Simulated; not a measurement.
# LaOF: single-point calculation (part 2 of 2)

The same run, continued: LaOF (C2/m, 6 atoms in the cell); DFT, HSE06, plane waves, PAW, no spin polarisation; cutoff 420 eV, 4×4×4 k-mesh, fixed occupations. The structure derives from an entry of the Crystallography Open Database. The geometry comes from this level: r2SCAN (a point of a series of strains). It belongs to a series of runs on one base structure; here: uniaxial_y strain +3.7%.

Geometry of the input (Å; fractional positions):
```
2.0248  1.2120  6.7382
-2.0248  1.2120  6.7382
0.0000  -2.4240  6.7382
La 0.2586  0.2586  0.2587
La 0.7414  0.7414  0.7413
O  0.3780  0.3780  0.3749
O  0.6220  0.6220  0.6251
F  0.1276  0.1276  0.1303
F  0.8724  0.8724  0.8697
```

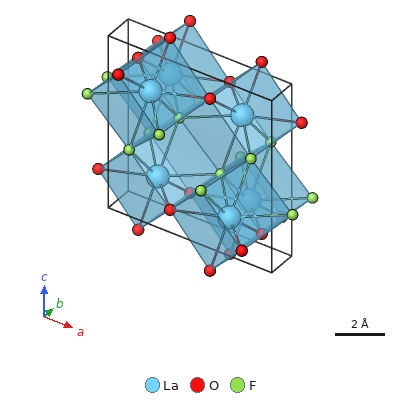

*The input geometry (polyhedral view of the cell 2 times as large as that of the calculation, set on its symmetry axes, seen slightly off an axis; polyhedra are completed across the faces of the cell). An atom can appear more than once, as a periodic image.*

Log, continued
```
SCF iter   1: F=—  HF=-15272.812806 eV  |F-HF|=—  |Δ(HF+E_count)|=         —  Δρ=1.10e-4  dr2=1.16e-5  ethr=1.27e-6  ⟨swp⟩=10.9  Hψ=2412  notcnv=0
preconditioner: auto → none  [insulator: Δε(μ)=6.187 eV  Ē_g=16.431 eV  n_scr=28 (ndim 8)  ℏωp=24.7 eV  f_vac=0.081]
SCF iter   2: F=—  HF=-15272.812805 eV  |F-HF|=—  |Δ(HF+E_count)|=   8.10e-7  Δρ=2.50e-5  dr2=8.02e-7  ethr=2.30e-8  ⟨swp⟩=6.5  Hψ=2589  notcnv=0  defer=23
SCF iter   3: F=—  HF=-15272.812808 eV  |F-HF|=—  |Δ(HF+E_count)|=   2.97e-6  Δρ=1.69e-5  dr2=2.00e-7  ethr=1.11e-9  ⟨swp⟩=6.2  Hψ=2871  notcnv=0  defer=107
SCF iter   4: F=—  HF=-15272.812808 eV  |F-HF|=—  |Δ(HF+E_count)|=   5.50e-8  Δρ=3.45e-6  dr2=1.40e-8  ethr=4.01e-10  ⟨swp⟩=5.5  Hψ=2373  notcnv=0  defer=98
SCF iter   5: F=-15272.812808 eV  HF=-15272.812808 eV  |F-HF|=2.07e-9  |Δ(HF+E_count)|=   5.83e-8  Δρ=2.24e-6  dr2=3.26e-9  ethr=1.94e-11  ⟨swp⟩=6.3  Hψ=2972  notcnv=0  defer=113  reapply=1
SCF 3 converged in 5 iterations: F = -15272.812808 eV  dr2 = 3.26e-9
  Residual-converged pass: ⟨swp⟩=3.0  Hψ=1897  notcnv=0  max |occ|·‖R‖ = 7.3e-7 eV (tolerance 7.7e-7 eV)  dr2=3.24e-9  dr2_onsite=2.31e-10  max |Δocc| = 0.0e0
hybrid outer 2: dexx = +3.355e-6 eV, tail = 3.82e-8 eV, Δε = 4.97e-3 eV (about 1.16e-4 eV left of the loop's levels), ΔF = 7.93e-3 eV/Å (tail 1.68e-3)
Exchange kernel: α = 0.2500, screened, ω = 0.2079 Å⁻¹, Wigner–Seitz truncation, v(0) = 1038.1102 eV·Å³, q-mesh 4×4×4, nearest image of the exchange supercell L = 16.20 Å, pair-density grid 24×24×48, without the augmentation charges, whose exchange is taken in its separable form by FFT convolution over the k-point mesh (the finest that the files' search goes to), smooth part of the exact exchange by density-matrix convolution
Frozen-core exchange: fock
SCF iter   1: F=—  HF=-15272.812808 eV  |F-HF|=—  |Δ(HF+E_count)|=         —  Δρ=2.12e-6  dr2=2.89e-9  ethr=3.98e-10  ⟨swp⟩=17.2  Hψ=2865  notcnv=2
preconditioner: auto → none  [insulator: Δε(μ)=6.190 eV  Ē_g=16.413 eV  n_scr=28 (ndim 8)  ℏωp=24.7 eV  f_vac=0.081]
SCF iter   2: F=-15272.812808 eV  HF=-15272.812808 eV  |F-HF|=7.28e-12  |Δ(HF+E_count)|=  3.38e-10  Δρ=3.19e-7  dr2=8.82e-11  ethr=5.92e-12  ⟨swp⟩=7.1  Hψ=2561  notcnv=0  defer=15
SCF 4 converged in 2 iterations: F = -15272.812808 eV  dr2 = 8.82e-11
  Residual-converged pass: ⟨swp⟩=3.0  Hψ=1633  notcnv=0  max |occ|·‖R‖ = 1.5e-6 eV (tolerance 1.5e-6 eV)  dr2=9.46e-11  dr2_onsite=1.44e-11  max |Δocc| = 0.0e0
hybrid outer 3: dexx = +6.240e-10 eV, tail = 2.13e-10 eV, Δε = 8.99e-5 eV (about 1.17e-5 eV left of the loop's levels), ΔF = 1.09e-4 eV/Å (tail 8.24e-5)
the search or the solves at the SCF's close seem to have found levels that the self-consistency loop had missed (the run counts 14). By its estimate they hold under 1e-12 electrons; where the run keeps them, the occupations were computed again with them
NSCF: frozen V_eff on 11 k-points
hybrid SCF converged: 3 outer / 15 inner (+2 warm-up), last move |dexx| = 6.24e-10 eV, tail = 2.13e-10 eV
Stability not checked: this state was not tested for a lower state beside it, because the functional holds exact exchange (a hybrid, or Hartree-Fock), whose exchange loop this test does not read (fock_operator; see scf.lower_state_search)
Free energy (F): -15272.812808 eV
Frozen-core exchange: fock
Harris-Foulkes:  -15272.812808 eV  (|F-HF|=7.28e-12)
Internal energy: -15272.812808 eV  (E = F + TS)
E sigma→0 (E₀):  -15272.812808 eV
Fermi energy:    6.727347 eV
--- Per-component energies (eV) ---
  E_band       = -194.964896
  E_kinetic    = 1152.353048
  E_local      = -2496.598980  (includes V_loc(G=0)·N_el)
  E_nonlocal   = 426.199807
  E_hartree    = 918.309212
  E_xc         = -473.743732
  E_vxc        = -551.774666  (∫ρ·V_xc dr)
  E_exx        = -136.416666  (= α·E_x^exact, valence–valence)
  E_paw        = -11537.098533  (= ΣΔE_a)
  E_vpaw       = -288.938167  (= ΣTr[D̂ρ^β])
  E_aug_tail   = 0.008951  (compensation charges beyond the density's cutoff)
  E_ewald      = -3125.372074
  E_core_change = -0.453840  (= ΣΔE_core)
  E_smearing   = -0.000000  (= −TS)
  E_closure    = -0.000002  (closes the sum)
  Σ components = -15272.812808   (vs F -15272.812808, Δ=0.00e0)
--- Forces (eV/Å), atoms counted from 1 ---
  atom   1  La    -0.00000000    -0.00434046     0.20325431
  atom   2  La     0.00000000     0.00434046    -0.20325431
  atom   3  O      0.00000000    -0.01282663    -0.01403455
  atom   4  O     -0.00000000     0.01282663     0.01403455
  atom   5  F      0.00000000     0.01150168    -0.00052680
  atom   6  F     -0.00000000    -0.01150168     0.00052680
  max |Σ_I F_I| component: 0.00e0 eV/Å
--- Stress (GPa, compression-positive) ---
       -3.267146      -0.000000       0.000000
       -0.000000      -6.807924       0.444081
        0.000000       0.444081      -3.157723
  P = ⅓ Tr σ = -4.4109 GPa (-44.109 kbar)
--- Band table (eV; the first three rows and the last of 24) ---
  k-point 0: bands = ["-25.0218", "-24.8381", "-17.3383", "-17.0160", "-10.9533", "-9.9876", "-7.4387", "-7.4356", "-7.2176", "-7.2150", "-7.1545", "-6.3887", "1.9938", "2.1234", "2.1345", "2.7701", "2.7879", "3.0609", "5.3768", "5.4682", "5.4855", "5.6252", "5.6912", "6.4347", "13.1527", "14.1682", "14.2593", "14.3424", "14.6105"]
  k-point 1: bands = ["-24.9518", "-24.8182", "-17.3402", "-17.1058", "-11.1703", "-10.5885", "-7.5239", "-7.3907", "-7.3248", "-7.1962", "-6.7775", "-6.1282", "2.2013", "2.2998", "2.3803", "2.9481", "3.0157", "3.0527", "5.0625", "5.4602", "5.5584", "5.7643", "6.0298", "6.4211", "13.3543", "14.0167", "14.4555", "14.6283", "14.7743"]
  k-point 2: bands = ["-24.8560", "-24.8226", "-17.3280", "-17.2138", "-11.3019", "-11.1034", "-7.6077", "-7.5246", "-7.4314", "-7.2050", "-6.3344", "-5.8737", "2.2760", "2.4581", "2.5404", "2.9372", "3.1505", "3.2606", "5.1345", "5.4936", "5.5445", "6.1450", "6.3956", "6.4006", "13.1604", "13.6851", "14.5973", "14.7808", "14.8282"]
  k-point 23: bands = ["-24.9735", "-24.8891", "-17.3276", "-17.0155", "-10.9737", "-9.9845", "-7.3932", "-7.3906", "-7.2639", "-7.2585", "-7.0586", "-6.5208", "2.2474", "2.2551", "2.2670", "2.6801", "2.6937", "3.1006", "5.1855", "5.3575", "5.4286", "5.5860", "5.6553", "6.2287", "13.6229", "14.1378", "14.3226", "14.5453", "14.6969"]
```

File bands.tsv
```
# k_distance	band_0	band_1	band_2	band_3	band_4	band_5	band_6	band_7	band_8	band_9	band_10	band_11	band_12	band_13	band_14	band_15	band_16	band_17	band_18	band_19	band_20	band_21	band_22	band_23	band_24	band_25	band_26	band_27	band_28
# fermi_ev = 6.727347
# lock_threshold_ev = 1e-6
# [0, 0, 0] at k_distance = 0.000000
# [0.5, 0.5, 0.5] at k_distance = 0.466236
# [0.8132678182, 0.1867321818, 0.5] at k_distance = 1.438357
# [0.5, -0.1867321818, 0.1867321818] at k_distance = 1.767052
# [0.5, 0, 0] at k_distance = 2.331157
# [0.3433660909, -0.3433660909, 0] at k_distance = 2.874043
# [0.6566339091, 0, 0.3433660909] at k_distance = 3.189430
# [0.5, 0, 0.5] at k_distance = 3.662610
# [0.5, -0.1680589636, 0.1680589636] at k_distance = 4.187653
# [0.3125, -0.333333, -0.010417] at k_distance = 4.356380
# [0.15625, -0.161458, 0.494792] at k_distance = 5.368390
# levels_relative_to = fermi_ev
# free_energy_ev = -15272.812808
# largest_residual_norms_ev = 1.340e-4 1.346e-4 5.735e-4 4.888e-4 7.464e-4 7.143e-4 4.919e-4 5.518e-4 3.659e-4 3.279e-4 4.427e-4 5.921e-4 1.464e-3 2.133e-3 2.286e-3 1.925e-3 1.841e-3 2.182e-3 1.923e-3 1.823e-3 2.397e-3 1.046e-3 1.798e-3 1.955e-3 2.038e-3 1.952e-3 2.962e-3 3.147e-3 3.208e-3
0.000000	-31.749104	-31.565406	-24.065660	-23.743320	-17.680687	-16.714954	-14.166020	-14.162914	-13.944979	-13.942322	-13.881859	-13.116027	-4.733552	-4.603962	-4.592842	-3.957236	-3.939429	-3.666431	-1.350560	-1.259141	-1.241881	-1.102109	-1.036132	-0.292682	6.425328	7.440897	7.531914	7.615010	7.883178
0.466236	-31.700854	-31.616479	-24.054940	-23.742858	-17.701035	-16.711856	-14.120502	-14.117956	-13.991207	-13.985821	-13.785912	-13.248194	-4.479972	-4.472287	-4.460397	-4.047271	-4.033685	-3.626786	-1.541820	-1.369816	-1.298784	-1.141392	-1.072085	-0.498640	6.895540	7.410405	7.595244	7.817943	7.969506
1.438357	-31.545594	-31.542627	-24.018046	-24.007122	-18.015876	-18.011497	-14.465396	-14.283654	-14.189547	-14.053125	-12.766346	-12.650992	-4.450854	-4.309552	-4.198795	-3.672089	-3.666123	-3.328875	-1.230975	-1.086115	-0.968186	-0.844434	-0.765638	0.137796	5.982245	7.146180	7.933350	7.986762	8.107779
1.767052	-31.551949	-31.540486	-24.026413	-23.997367	-18.034996	-17.988179	-14.447250	-14.255779	-14.203134	-14.055539	-12.780731	-12.640183	-4.441768	-4.278797	-4.206775	-3.693175	-3.631321	-3.344170	-1.248864	-1.078097	-0.995934	-0.873696	-0.763336	0.124947	5.970007	7.169842	7.890707	7.977991	8.097036
2.331157	-31.566291	-31.540246	-24.047667	-23.955609	-18.027119	-17.878174	-14.378286	-14.246696	-14.198170	-13.956765	-13.085751	-12.666269	-4.458770	-4.287265	-4.149483	-3.762932	-3.607647	-3.447343	-1.493690	-1.187544	-1.167474	-0.516590	-0.396514	-0.247803	6.450385	6.997276	7.835010	8.044669	8.154136
2.874043	-31.553541	-31.537956	-24.023224	-24.001299	-18.031715	-18.000591	-14.445193	-14.256998	-14.182855	-14.064055	-12.775961	-12.654072	-4.429819	-4.261697	-4.220997	-3.687467	-3.629237	-3.344965	-1.245315	-1.053657	-1.031798	-0.842647	-0.803096	0.134275	5.960164	7.165573	7.880106	7.980387	8.098327
3.189430	-31.546593	-31.542688	-24.017675	-24.007383	-18.028707	-18.005760	-14.462367	-14.273964	-14.182465	-14.051901	-12.756397	-12.663408	-4.449708	-4.269574	-4.222934	-3.680886	-3.647555	-3.333648	-1.242026	-1.055939	-1.003163	-0.820330	-0.801601	0.139585	5.961342	7.157135	7.906214	7.989220	8.113998
3.662610	-31.581111	-31.524885	-24.053798	-23.957772	-17.972975	-17.855598	-14.449317	-14.382743	-14.154010	-14.113126	-12.977549	-12.482741	-4.709023	-4.378483	-4.209539	-3.638902	-3.562804	-3.399101	-1.367766	-1.127628	-0.999291	-0.587229	-0.463590	-0.249950	6.365840	7.580911	7.749411	7.864622	7.959235
4.187653	-31.548846	-31.540999	-24.018338	-24.006478	-18.030303	-18.008515	-14.454177	-14.260264	-14.168795	-14.065286	-12.757229	-12.679376	-4.424915	-4.268928	-4.221753	-3.676479	-3.642291	-3.341442	-1.246625	-1.042088	-1.033753	-0.833161	-0.806676	0.141547	5.959415	7.157753	7.887232	7.984719	8.104944
4.356380	-31.544834	-31.543768	-24.013140	-24.011473	-18.025422	-18.018139	-14.455402	-14.227763	-14.181435	-14.068730	-12.752600	-12.710991	-4.403993	-4.298288	-4.198633	-3.660776	-3.652674	-3.344910	-1.246917	-1.070016	-1.021388	-0.844107	-0.795007	0.146252	5.972328	7.156269	7.868129	7.982236	8.105327
5.368390	-31.548780	-31.542326	-24.022691	-24.001282	-18.044886	-17.991892	-14.469665	-14.286972	-14.129648	-14.061900	-12.720918	-12.703841	-4.425052	-4.279184	-4.234099	-3.697695	-3.628989	-3.335650	-1.270660	-1.036598	-1.013636	-0.866452	-0.750408	0.134763	5.955334	7.132071	7.902678	7.994052	8.120006
```

Results in brief

```tsv
quantity	value
outcome	converged
space group (tolerance 0.01 Å)	C2/m (12)
electrons treated	48
free energy	−15272.8128 eV
Fermi energy	6.727 eV
gap on the k-point mesh	6.19 eV
pressure	−4.41 GPa
largest force (length of the vector)	0.203 eV/Å
hardware	4 threads of Arm Neoverse V1, 24 GiB of memory available, shared host
wall time	2.4 min (CPU time 8.5 min)
peak memory	2.1 GiB
```

Notes

Warnings of the run: the exchange loop's threshold is looser than advised for the stress; the SCF threshold is looser than advised for the printed stress.
